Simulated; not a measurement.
**A series of single points on Ga₂AsP**

System: Ga₂AsP (4 atoms in the cell).
Method: Kohn-Sham DFT of a periodic cell, r2SCAN, built-in PAW, no spin polarisation.

The 5 runs differ only in the geometry, by an even scaling of the cell at fixed fractional positions. The structure derives from a Materials Project entry.

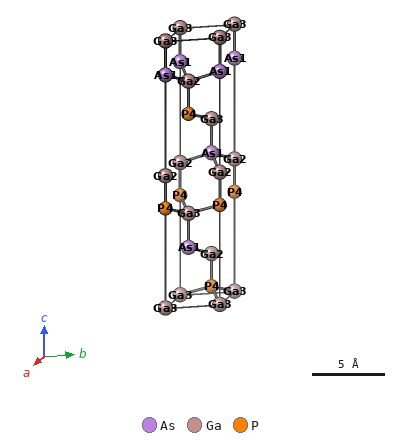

Figure 1. The structure of run 3 (ball-and-stick view of the cell 3 times as large as that of the calculation, set on its symmetry axes, seen slightly off an axis; atoms are numbered from 1 in the order of the input). An atom can appear more than once, as a periodic image.

### Input of run 3
```yaml
crystal:
  lattice:
    - [1.965109438, 1.134556463, 6.4172648725]
    - [-1.965109438, 1.134556463, 6.4172648725]
    - [0.0, -2.269112926, 6.4172648725]
  atoms:
    - { symbol: As, position: [0.87506653, 0.87506653, 0.87506653] }
    - { symbol: Ga, position: [0.49750896, 0.49750896, 0.49750896] }
    - { symbol: Ga, position: [0.0024443, 0.0024443, 0.0024443] }
    - { symbol: P, position: [0.37498022, 0.37498022, 0.37498022] }
hamiltonian:
  xc: r2scan
  pseudopotentials: { kind: paw }
kpoints:
  mp_grid: { grid: [8, 8, 8] }
scf:
  occupations: { method: fermi_dirac, width: 0.05 }
output:
  forces: true
  stress: true
  eigenvalues: true
```

Command:
```bash
dft run input.yaml --threads 2 --pin off --max-ram 5632MiB --backend cpu --events-out ev --progress --plain --runs-dir out
```

Run 4 differs from it as follows:
```diff
-    - [1.965109438, 1.134556463, 6.4172648725]
-    - [-1.965109438, 1.134556463, 6.4172648725]
-    - [0.0, -2.269112926, 6.4172648725]
+    - [1.9781237871, 1.1420703009, 6.4597645539]
+    - [-1.9781237871, 1.1420703009, 6.4597645539]
+    - [0.0, -2.2841406019, 6.4597645539]
```

### Results, with one run withheld

| run | volume per atom (Å³) | free energy per atom, from the lowest run given (meV) | pressure (GPa) | gap on the mesh (eV) |
| --- | --- | --- | --- | --- |
| 1 | 20.174 | 21.70 | 5.69 | 1.60 |
| 2 | 20.603 | 9.31 | 3.59 | 1.63 |
| 3 | 21.461 | 0.00 | 0.02 | 1.46 |
| 4 | 21.890 | ? | ? | ? |
| 5 | 22.749 | 17.15 | −4.06 | 1.04 |

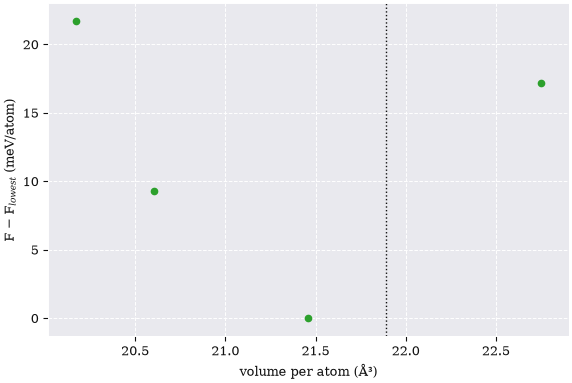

Figure 2. Free energy per atom of the runs given; the dotted line marks run 4.

What should run 4 give?

A quadratic polynomial in V^(−2/3) (the Birch–Murnaghan form), fitted to the 4 runs given, misses them by at most 0.05 meV per atom. With x = V^(−2/3) − 0.13051 Å⁻², it reads F = 0.78365 + 1532 x + 7.1881e+05 x² (meV per atom). At run 4 it gives 1.93 meV per atom, and the run itself gives 2.02. The slope of the fit gives a pressure −dF/dV of −1.48 GPa there, and the run prints −1.49 GPa. The fit has its minimum at 21.472 Å³ per atom, where V d²F/dV² gives 79.9 GPa. Cell shape and fractional positions are held, so this is the stiffness under even scaling; the relaxed bulk modulus wasn't computed. The gap on the mesh lies between 1.04 eV (run 5) and 1.63 eV (run 2); run 4 has 1.33 eV. These are gaps of this functional on this mesh, which can miss the band edges; they aren't the measured gap.

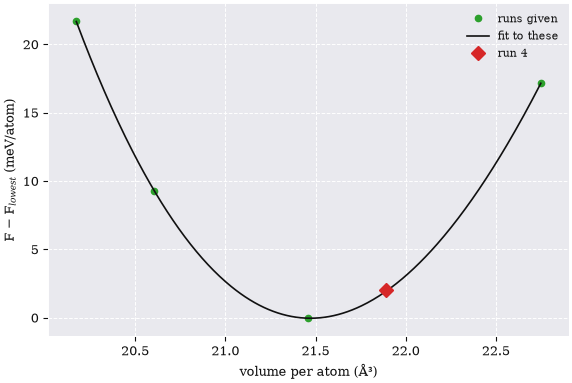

Figure 3. The fit and the withheld run.

### Output, shortened to warnings, some set-up lines, iterations and results (run 4)
```
Basis set: ecut = 500 eV, 2243 PW (Γ), FFT grids on a1−a3, a2−a3, a3, exchange–correlation on 120×120×200 points (64 copies of the dense FFT grid, shifted against one another)
Symmetry: 6 space group operations
k-points: 65 of 512 (time reversal used)
Initial density: superposition of atomic densities (neutral atoms: chi_scale 0, normalization atom), corrected by the library's trained network
[...]
SCF iter   1: F=—  HF=-13206.179114 eV  |F-HF|=—  |Δ(HF+E_count)|=         —  Δρ=8.41e-3  dr2=3.61e-2  dr2_τ=1.04e-2  ethr=1.77e-3  ⟨swp⟩=6.3  Hψ=8128  notcnv=0
SCF iter   2: F=—  HF=-13206.193528 eV  |F-HF|=—  |Δ(HF+E_count)|=   1.44e-2  Δρ=2.02e-3  dr2=2.76e-3  dr2_τ=1.53e-4  ethr=7.85e-5  ⟨swp⟩=2.6  Hψ=4179  notcnv=0  defer=50
SCF iter   3: F=—  HF=-13206.192738 eV  |F-HF|=—  |Δ(HF+E_count)|=   7.90e-4  Δρ=1.84e-3  dr2=1.43e-3  dr2_τ=1.79e-5  ethr=6.00e-6  ⟨swp⟩=2.0  Hψ=2944  notcnv=0  defer=50
SCF iter   4: F=—  HF=-13206.192908 eV  |F-HF|=—  |Δ(HF+E_count)|=   1.70e-4  Δρ=3.72e-4  dr2=1.13e-4  dr2_τ=1.68e-6  ethr=3.10e-6  ⟨swp⟩=2.0  Hψ=3267  notcnv=0  defer=50
SCF iter   5: F=—  HF=-13206.192907 eV  |F-HF|=—  |Δ(HF+E_count)|=   1.20e-6  Δρ=9.30e-5  dr2=9.50e-6  dr2_τ=2.33e-7  ethr=2.45e-7  ⟨swp⟩=2.0  Hψ=3265  notcnv=0  defer=50
SCF iter   6: F=—  HF=-13206.192911 eV  |F-HF|=—  |Δ(HF+E_count)|=   3.78e-6  Δρ=3.95e-5  dr2=2.04e-6  dr2_τ=4.34e-8  ethr=2.06e-8  ⟨swp⟩=2.0  Hψ=3266  notcnv=0  defer=50
SCF iter   7: F=-13206.192912 eV  HF=-13206.192912 eV  |F-HF|=1.28e-8  |Δ(HF+E_count)|=   1.03e-6  Δρ=6.60e-6  dr2=5.48e-8  dr2_τ=1.46e-9  ethr=2.17e-10  ⟨swp⟩=8.1  Hψ=9331  …
SCF 1 converged in 7 iterations: F = -13206.192912 eV  dr2 = 5.48e-8
SCF converged after 7 iterations
Free energy (F): -13206.192912 eV
Harris-Foulkes:  -13206.192912 eV  (|F-HF|=1.28e-8)
Internal energy: -13206.192912 eV  (E = F + TS)
E sigma→0 (E₀):  -13206.192912 eV
Entropy (-TS):   -0.000000 eV (-0.000 meV/atom)
Fermi energy:    7.937111 eV
--- Per-component energies (eV) ---
  E_band       = -411.823447
  E_kinetic    = 402.618359
  E_local      = -6433.137250  (includes V_loc(G=0)·N_el)
  E_nonlocal   = 217.545257
  E_hartree    = 3147.309872
  E_xc         = -256.849474
  E_vxc        = -267.707171  (∫ρ·V_xc dr)
  E_paw        = -6432.140197  (= ΣΔE_a)
  E_vpaw       = -639.266190  (= ΣTr[D̂ρ^β])
  E_aug_tail   = -0.000094  (compensation charges beyond the density's cutoff)
  E_vtau       = 13.494231  (kinetic-family band-sum trace: ∫τ·v_τ [+ j·A + Jᵃ·Aᵃ] dr)
  E_ewald      = -3848.684995
  E_core_change = -2.854390  (= ΣΔE_core)
  E_smearing   = -0.000000  (= −TS)
  E_closure    = 0.000000  (closes the sum)
  Σ components = -13206.192912   (vs F -13206.192912, Δ=0.00e0)
--- Forces (eV/Å), atoms counted from 1 ---
  atom   1  As     0.00000000    -0.00000000     0.00158811
  atom   2  Ga     0.00000000    -0.00000000     0.01519904
  atom   3  Ga    -0.00000000     0.00000000    -0.01672473
  atom   4  P      0.00000000     0.00000000    -0.00006537
  max |Σ_I F_I| component: 2.95e-6 eV/Å
--- Stress (GPa, compression-positive) ---
       -1.514043       0.000000      -0.000000
        0.000000      -1.514043      -0.000000
       -0.000000      -0.000000      -1.455791
  P = ⅓ Tr σ = -1.4946 GPa (-14.946 kbar)
```

Time and hardware: 5 timed runs behind this (r2SCAN single point; inputs of 4 atoms) took 7.6 to 8.9 s of wall time each (median 8.3 s), on 2 threads of Intel Xeon 6975P-C (Granite Rapids). The hosts were shared with other jobs. The program was a development build.
